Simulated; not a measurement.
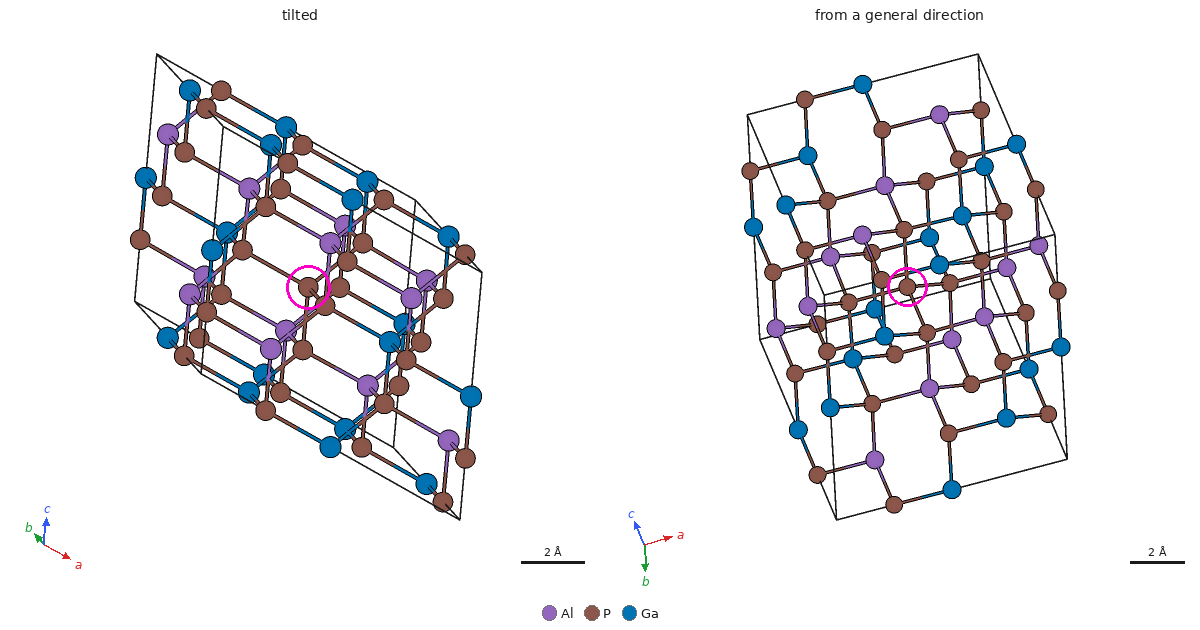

An orthographic ball-and-stick view of the structure, slightly off an axis and from a general direction. The supercell is outlined; an atom on or near a face, edge or corner is repeated at each equivalent position. The host is AlGaP₂, in a cell of 32 sites, and the cell is neutral. A ring marks the defect's site.

### Spot the defect.

Phosphorus on a gallium site (an antisite). It is bonded to four P in a tetrahedral arrangement at about 2.4 Å.

The atoms were relaxed in the host's cell with DFT PBE, scalar-relativistic, plane waves, PAW.

Time and hardware: the PBE relaxation behind this (32 atoms in its input) took 22 s of wall time on 4 threads of AMD EPYC 9R45 (Zen 5), with a peak memory of 1.9 GiB. The machine was shared with other jobs. The program was a development build.
